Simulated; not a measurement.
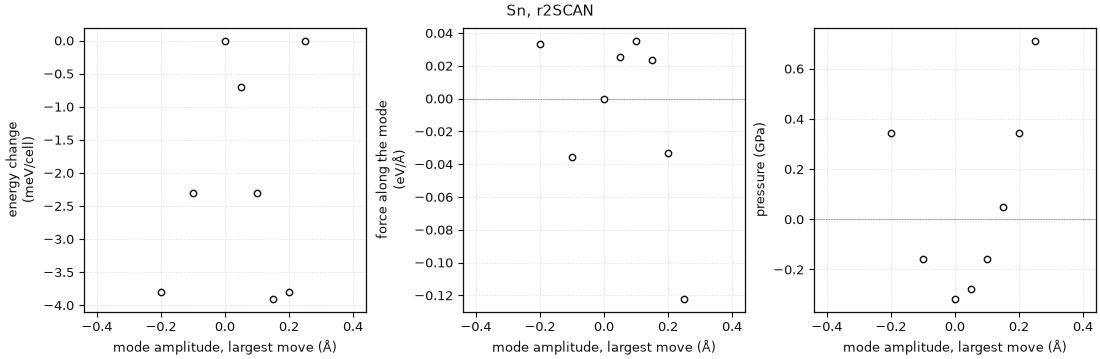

The figure shows the energy change, force along the mode and pressure against mode amplitude for Sn, space group Im-3m (No. 229).

Structure:
```
CELL_PARAMETERS angstrom
-1.89129 1.89129 1.89129
1.89129 -1.89129 1.89129
3.78257 3.78257 0.00000
ATOMIC_POSITIONS crystal
Sn 0.00000 0.00000 0.00000
Sn 0.50000 0.50000 0.50000
```

Displacement pattern for amplitude 1 (x, y, z for each atom, in the order of the cell):
```
atom     x     y      z
 Sn1  0.00  0.00  -1.00
 Sn2  0.00  0.00   1.00
```

How it was computed, with an electronic-structure code: a normal mode of the cell frozen into a crystal at growing amplitude, by plane-wave density functional theory with PAW datasets, free energies less that of the undisturbed cell, pressure positive in compression; scalar-relativistic. Level: r2SCAN, no spin polarisation.

```json
{"setting": "wave cutoff", "value": "500 eV"}
{"setting": "k mesh", "value": "20×20×12"}
{"setting": "occupations", "value": "Gaussian"}
{"setting": "smearing width", "value": "0.15 eV"}
{"setting": "k shift", "value": "(0, 0, 0) (mesh steps)"}
{"setting": "start", "value": "relaxed"}
```

The points at mode amplitude −0.3, −0.1, 0.2 and 0.4 follow from computed ones by symmetry.

The points at mode amplitude −0.40 Å, −0.30 Å, 0.30 Å, 0.35 Å and 0.40 Å are left out of the plot. What values does the calculation give there?

```json
{"mode amplitude, largest move (Å)": "-0.40", "energy change (meV/cell)": "44.4", "force along the mode (eV/Å)": "0.4862", "pressure (GPa)": "2.146"}
{"mode amplitude, largest move (Å)": "-0.30", "energy change (meV/cell)": "8.7", "force along the mode (eV/Å)": "0.2314", "pressure (GPa)": "1.142"}
{"mode amplitude, largest move (Å)": "0.30", "energy change (meV/cell)": "8.7", "force along the mode (eV/Å)": "-0.2314", "pressure (GPa)": "1.142"}
{"mode amplitude, largest move (Å)": "0.35", "energy change (meV/cell)": "23.4", "force along the mode (eV/Å)": "-0.3560", "pressure (GPa)": "1.621"}
{"mode amplitude, largest move (Å)": "0.40", "energy change (meV/cell)": "44.4", "force along the mode (eV/Å)": "-0.4862", "pressure (GPa)": "2.146"}
```

Run times: 9 of the runs behind this (r2SCAN single point; inputs of 2 atoms) needed 35 to 49 s of wall time each (median 40 s), on 2 threads of Intel Xeon Platinum 8375C (Ice Lake). Launch command: `dft run input.yaml --threads 2 --pin off --max-ram 5120MiB --backend cpu --events-out ev --progress --plain --runs-dir out`. The hosts were shared, and the program was a development build.
